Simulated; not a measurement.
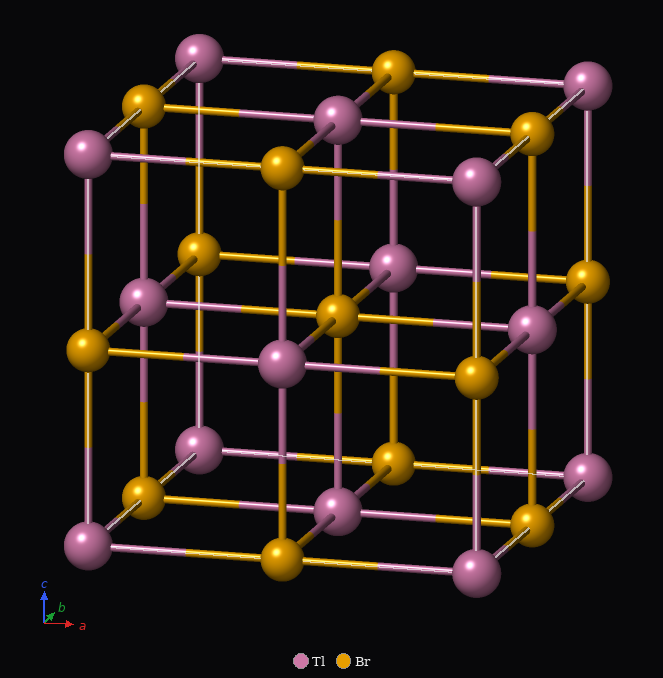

The figure gives a ball-and-stick picture of the atoms, viewed slightly off an axis. The parallelepiped is the conventional unit cell.

The cell is given by a = 6.441 Å, b = 6.441 Å, c = 6.441 Å, α = 90.00°, β = 90.00°, γ = 90.00°.

Pairs joined by sticks: Br–Tl up to 3.44 Å (cut-off distances).

Question: What is the chemical formula?

Answer: TlBr. The cell holds 4 Tl, 4 Br, counting shared atoms by their share.

Question: Give the crystal system and centring.

Answer: Face-centred cubic.

Question: Which space group does it belong to?

Answer: Fm-3m (No. 225), with Tl on 4a and Br on 4b.

Question: Identify the structure type.

Answer: Rock salt (NaCl type).

The model was built from a structure listed in the Materials Project. The cell was then strained or its atoms displaced on purpose. It was run through an electronic-structure code as a DFT input.

Time and hardware: the PBE single point behind this (2 atoms in its input) took 4.4 s on one thread (processor not recorded). Command: `dft run input.yaml --threads 1 --pin off --max-ram 1331MiB --backend cpu --events-out ev --progress --plain --runs-dir out`. The program was a development build.
